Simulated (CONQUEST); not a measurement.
**Energy of BN along an even scaling of the cell**

System: BN (8 atoms in the cell).
Method: Kohn-Sham DFT of a periodic cell, PBE, PseudoDojo NC PBE, no spin polarisation (CONQUEST 1.3).

The 7 runs differ only in the geometry, by an even scaling of the cell at fixed fractional positions. The structure derives from an entry of the Crystallography Open Database.

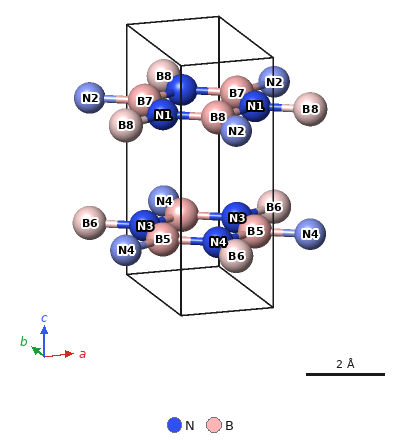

Figure 1. The structure of run 4 (ball-and-stick view of the cell of the calculation, seen slightly off an axis; neighbours outside the cell are drawn fainter; atoms are numbered from 1 in the order of the input).

### Input of run 4
```
IO.Title BN
IO.Coordinates coords.dat
IO.FractionalAtomicCoords T
IO.Iprint 2
IO.Iprint_init 1
General.NumberOfSpecies 2
General.PseudopotentialType hamann
AtomMove.TypeOfRun static
AtomMove.FullStress T
Grid.PointsAlongX 32
Grid.PointsAlongY 48
Grid.PointsAlongZ 72
DM.SolutionMethod diagon
Diag.MPMesh T
Diag.GammaCentred T
Diag.MPMeshX 11
Diag.MPMeshY 6
Diag.MPMeshZ 4
Diag.kT 0.00183747
minE.SCTolerance 1e-6
SC.MaxIters 100
IO.AtomChargeOutput T
%block ChemicalSpeciesLabel
1 14.010 N
2 10.810 B
%endblock
```

Command:
```bash
Conquest
```

Lattice vectors (Å) and fractional positions of run 4:
```
   2.498240    0.000000    0.000000
   0.000000    4.327079    0.000000
   0.000000    0.000000    6.635700
N   0.000000  0.333333  0.750000
N   0.500000  0.833333  0.750000
N   0.000000  0.666667  0.250000
N   0.500000  0.166667  0.250000
B   0.000000  0.333333  0.250000
B   0.500000  0.833333  0.250000
B   0.000000  0.666667  0.750000
B   0.500000  0.166667  0.750000
```

Run 5 has the same physical settings and fractional positions; its lattice vectors (Å) are:
```
   2.514785    0.000000    0.000000
   0.000000    4.355736    0.000000
   0.000000    0.000000    6.679646
```

### Results, with one run withheld

```tsv
run	volume per atom (Å³)	free energy per atom, from the lowest run given (meV)	pressure (GPa)	gap on the mesh (eV)
1	8.429	60.12	25.85	4.30
2	8.608	35.06	19.14	4.28
3	8.787	17.22	12.91	4.26
4	8.967	5.84	7.56	4.23
5	9.146	?	?	?
6	9.325	0.00	−2.19	4.19
7	9.505	4.82	−6.44	4.16
```

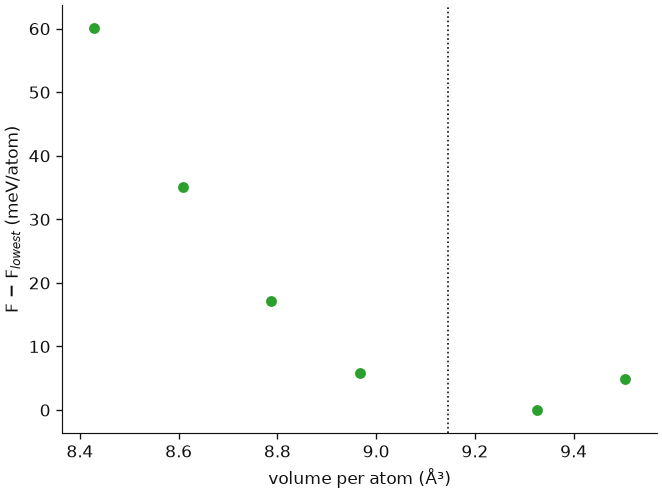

Figure 2. Free energy per atom of the runs given; the dotted line marks run 5.

Estimate the energy of run 5 from the others.

A cubic polynomial in V^(−2/3) (the Birch–Murnaghan form), fitted to the 6 runs given, misses them by at most 0.08 meV per atom. With x = V^(−2/3) − 0.23244 Å⁻², it reads F = 7.9718 + 3152.8 x + 2.9359e+05 x² − 85265 x³ (meV per atom). At run 5 it gives 0.25 meV per atom, and the run itself gives 0.15. The slope of the fit gives a pressure −dF/dV of 2.47 GPa there, and the run prints 2.53 GPa. The two needn't agree exactly: the fit is approximate, and the printed stress carries an error of its own. The fit has its minimum at 9.241 Å³ per atom, where V d²F/dV² gives 234 GPa. Cell shape and fractional positions are held, so this is the stiffness under even scaling; the relaxed bulk modulus wasn't computed and can be far lower in a crystal of layers, chains or molecules like this one. The gap on the mesh goes, without turning, from 4.30 eV in run 1 to 4.16 eV in run 7; run 5 has 4.21 eV. These are gaps of this functional on this mesh, which can miss the band edges; they aren't the measured gap.

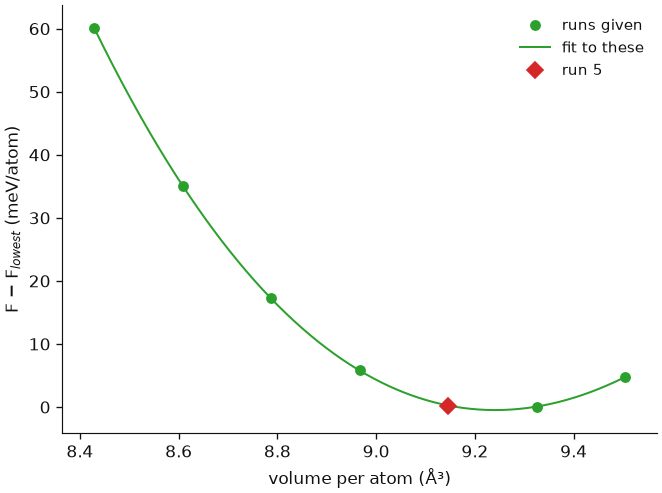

Figure 3. The fit and the withheld run.

### Some lines of the output (run 5)
```
[...]
      Using Fermi-Dirac smearing
          DFT Total Energy                 :       -53.364250650861678 Ha
          DFT Total Energy                 :       -53.561365263751505 Ha
          DFT Total Energy                 :       -53.580370472248333 Ha
          DFT Total Energy                 :       -53.580862903464251 Ha
          DFT Total Energy                 :       -53.580876119383895 Ha
          DFT Total Energy                 :       -53.580876162329496 Ha
          DFT Total Energy                 :       -53.580876162753093 Ha
      |* DFT total energy        =       -53.580876162753093 Ha
    force: Average pressure:      2.53475691 GPa
```

Notes: With a small basis of atomic orbitals these values can differ much from converged plane-wave results.

Timing: 7 timed runs behind this (PBE equation of state) needed 3.1 to 3.5 min of wall time each (median 3.4 min), on one thread of Intel Xeon Platinum 8259CL (Skylake/Cascade Lake). The hosts were shared with other jobs, which can slow a run.
